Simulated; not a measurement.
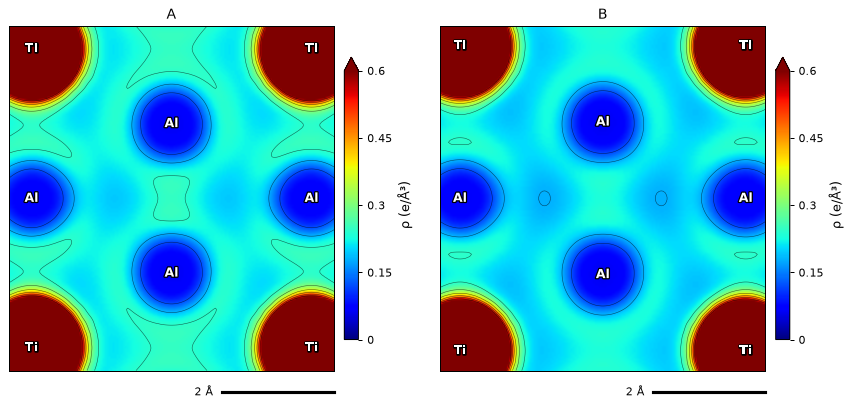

TiAl₃. The valence electron density of two cells that differ in size, on the (110) plane of each (indices in the axes of the calculation cell), at one length scale and on one colour scale; one has 15.0 and the other 15.9 Å³ an atom.

Method: Kohn-Sham DFT of a periodic cell, PBEsol, built-in PAW.

The density is the valence pseudo-density of a PAW calculation; it isn't the true density close to the nuclei.

Question: Which is the denser cell? Describe the effect of the change.

Answer: Panel A is the smaller cell, by 6 % in volume. From the larger cell to the smaller, the shortest Ti–Al contact goes from 2.72 to 2.67 Å, and the density at its midpoint from 0.23 to 0.24 e/Å³; Al–Al goes from 2.72 to 2.67 Å, and the density at its midpoint from 0.23 to 0.25 e/Å³; the pressure goes from −2.6 to 4.4 GPa.

Timing: of two timed runs behind this (PBEsol single point; inputs of 4 atoms), the shorter needed 6.4 s of wall time and the longer 7 s, on one thread of Intel Xeon at 2.3 GHz. The hosts were shared with other jobs. The program was a development build.
